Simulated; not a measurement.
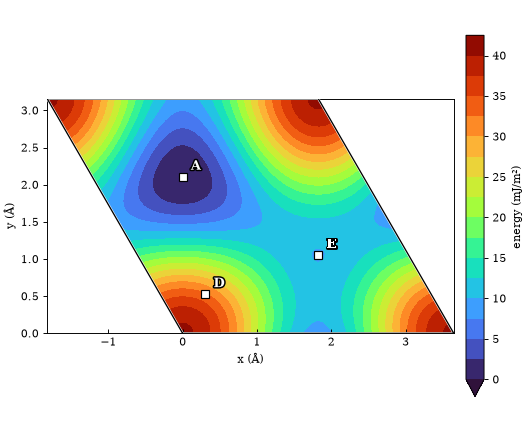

A bilayer of two ZrS₂ sheets (1T type) (6 atoms in the cell). The upper layer of a bilayer is slid over the lower one; relaxed at each slide: nothing; the origin of the map has S4 above S3; the distance between the facing planes is held at 3.44 Å. Places are given modulo a cell vector. The map is drawn in real space over the plane of the slide. The grid has 6 × 6 points; 10 points were computed and 26 follow by symmetry. Energies: mJ/m², counted from the lowest grid point. At a held distance the lowest stacking need not be the one that binds best once the distance relaxes. Computed with DFT PBE+D3(BJ), scalar-relativistic, plane waves, PAW. Settings: cutoff 420 eV, k-mesh 9×9×1, gaussian smearing 0.05 eV, no spin polarisation.

Drawn: filled contours, the outline of one cell of the plane, lettered points. Between grid points the surface is interpolated.

> Is E the lowest point of the computed grid?

No. E lies 9.9 mJ/m² above the lowest grid point, which is at (2/6, 4/6) of the cell vectors.

> Rank the lettered points by energy, lowest first.

A (0.0 mJ/m²), E (9.9 mJ/m²), D (32.7 mJ/m²).

PAW datasets: the set soft_1.

Run time: the run behind this (6 atoms in its input) needed 4.6 min on one thread of Arm Neoverse V1. The command was `dft run input.yaml --threads 1 --pin off --max-ram 3072MiB --backend cpu --events-out ev --progress --plain --runs-dir out`. The host was shared, so the time is rough. The program was a development build.
